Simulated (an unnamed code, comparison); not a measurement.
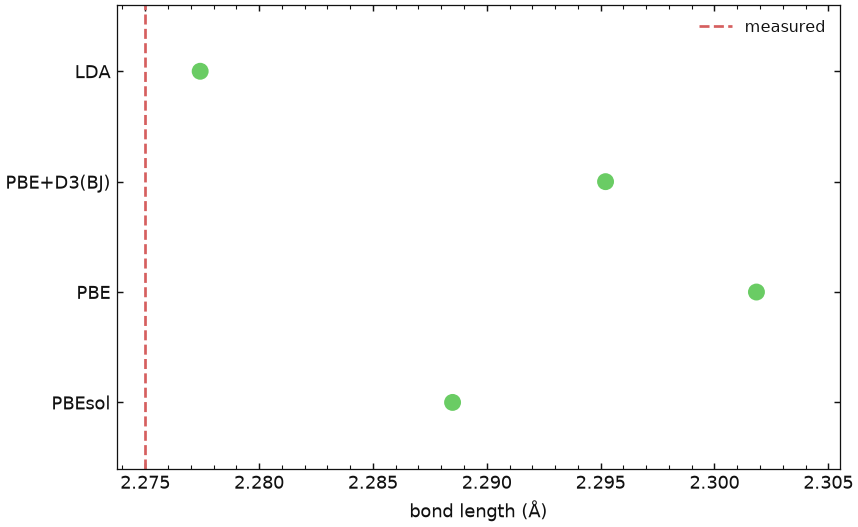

The plot gives the computed distance Si–Se by several levels of theory beside the measured value for SiSe₂, space group Ibam (No. 72).

How it was computed, with the unnamed code: density functional and related methods for the ideal system with static nuclei, beside a published experiment.

The measurement: X-ray diffraction (quoted crystal structure); crystalline polymeric SiSe2, literature value.

Settings: LDA: 420 eV, k mesh 8×8×8, own relaxed cell; PBE+D3(BJ): 420 eV, k mesh 8×8×8, own relaxed cell; PBE: 420 eV, k mesh 8×8×8, own relaxed cell; PBEsol: 420 eV, k mesh 8×8×8, own relaxed cell.

> What is the measured value?

The measured value is 2.275 Å.

> Which level comes nearest, and how far is each from the measurement?

Nearest: LDA. From nearest to farthest: LDA 2.277 (+0.1 %); PBEsol 2.288 (+0.6 %); PBE+D3(BJ) 2.295 (+0.9 %); PBE 2.302 (+1.2 %) (values in Å).

Note: measured value quoted from an earlier experiment; about the measurement: literature crystal-structure value quoted for comparison; measurement temperature not given; about the measurement and the calculation: same nearest-neighbour Si–Se distance in the same crystal, measured by X-ray diffraction against static nuclei; runs made as convergence tests (coarser mesh, lower cutoff, thinner slab) are left out here.

Notes kept with the whole set of runs made for this paper; some concern runs or levels that aren't shown here:
- The levels marked 'coarse k mesh' or 'cutoff lowered' are unconverged on purpose, to show what the saving costs.
- r2SCAN is not among the levels shown.

Wall time of the runs with 6 atoms in the input, where recorded: PBE+D3(BJ) single point, 9.1 s on one thread; PBE+D3(BJ) cell relaxation (3 runs), 24 to 67 s each on 1 to 4 threads; LDA cell relaxation, 2.7 min on 4 threads; PBEsol cell relaxation, 2.9 min on 4 threads; PBE cell relaxation, 5.8 min on 4 threads. They ran on various Intel Xeon processors. Each time covers all that its run computed. The hosts were shared, so the times are rough. The unnamed code was a development build.
